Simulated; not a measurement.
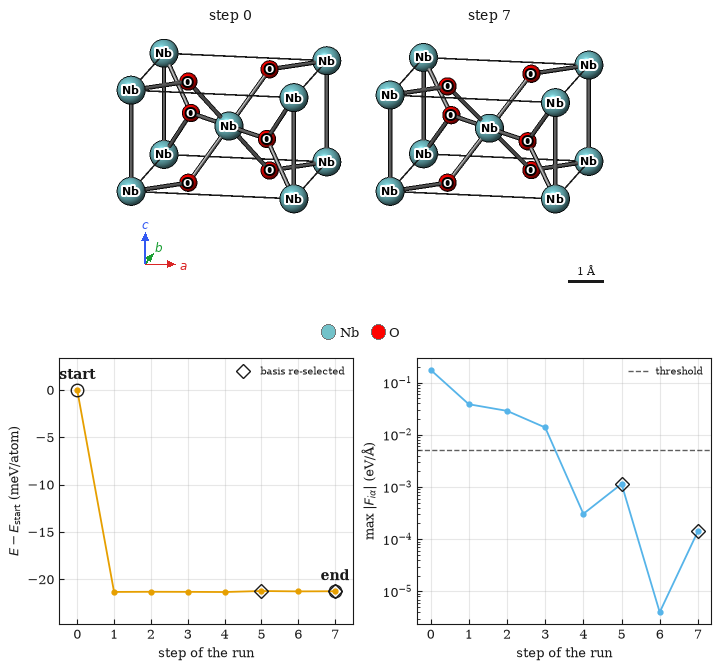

First and last geometry of a relaxation of solid NbO2 (set up in P4_2/mnm), with the history of the run. A ball-and-stick model of the cell of the calculation, seen slightly off an axis.

Level of theory: DFT PBEsol, scalar-relativistic, plane waves, PAW.

Input
```yaml
crystal:
  lattice:
    - [4.8463, 0.0, 0.0]
    - [0.0, 4.8463, 0.0]
    - [0.0, 0.0, 3.0315]
  atoms:
    - { symbol: Nb, position: [0.0, 0.0, 0.0] }
    - { symbol: Nb, position: [0.5, 0.5, 0.5] }
    - { symbol: O, position: [0.2924, 0.2924, 0.0] }
    - { symbol: O, position: [0.2076, 0.7924, 0.5] }
    - { symbol: O, position: [0.7076, 0.7076, 0.0] }
    - { symbol: O, position: [0.7924, 0.2076, 0.5] }
basis:
  ecutwfc: 420
kpoints:
  mp_grid: { grid: [8, 8, 12] }
hamiltonian:
  xc: pbesol
scf:
  occupations: { method: gaussian, width: 0.1 }
output:
  forces: true
  stress: true
  eigenvalues: true
relax:
  adjacent_minimum: "off"
  f_tol: 0.005
  max_steps: 80
  cell: { stress_tol: 0.05 }
```

Launched with:
```bash
dft run input.yaml --threads 4 --pin off --max-ram 11264MiB --backend cpu --events-out ev --progress --plain --runs-dir out
```

Read the history and describe the run.

It converged. The largest moves relative to the cell, 0.023 Å, are those of O3, O4, O5 and O6. O5 goes along [1 1 0]. Nb stays in place. Cell: a = b 4.846 → 4.922 Å (+1.6 %), c 3.031 → 2.886 Å (−4.8 %). Volume −1.8 %. Among the contacts that change: Nb1–Nb1 3.031 → 2.886 Å, Nb1–O4 2.079 → 2.059 Å, Nb1–O3 2.004 → 2.012 Å. Bond angles that change, for instance: Nb2–O3–Nb2 93.6° → 89.0°, Nb1–O3–Nb2 133.2° → 135.5°. The space group stays P4_2/mnm (No. 136). Over 5 accepted moves (7 points after the start) the energy falls by 21.3 meV per atom. The largest force component goes from 0.17 to 0.00014 eV/Å. Pressure: −4.23 GPa at the start and 0.00 GPa at the end. At 2 points the geometry stayed and the basis and grid were re-selected for the new cell (energy shift of 0.1 meV per atom at most each time). The run took 14 s on 4 threads of Intel(R) Xeon(R) 6975P-C (Granite Rapids), with other jobs on the host, peak memory 0.53 GiB.

```csv
step,"E − E(0), meV/atom","largest force component, eV/Å","pressure, GPa","volume, Å³/atom",note
0,0.00,0.1749,-4.23,11.867,
1,-21.32,0.0384,0.78,11.618,
2,-21.31,0.0287,-0.02,11.656,
3,-21.32,0.0138,-0.08,11.660,
4,-21.33,0.0003,0.01,11.658,
5,-21.23,0.0011,-0.03,11.658,"same geometry, new basis"
6,-21.27,0.0000,0.01,11.655,
7,-21.25,0.0001,0.00,11.655,"same geometry, new basis"
```
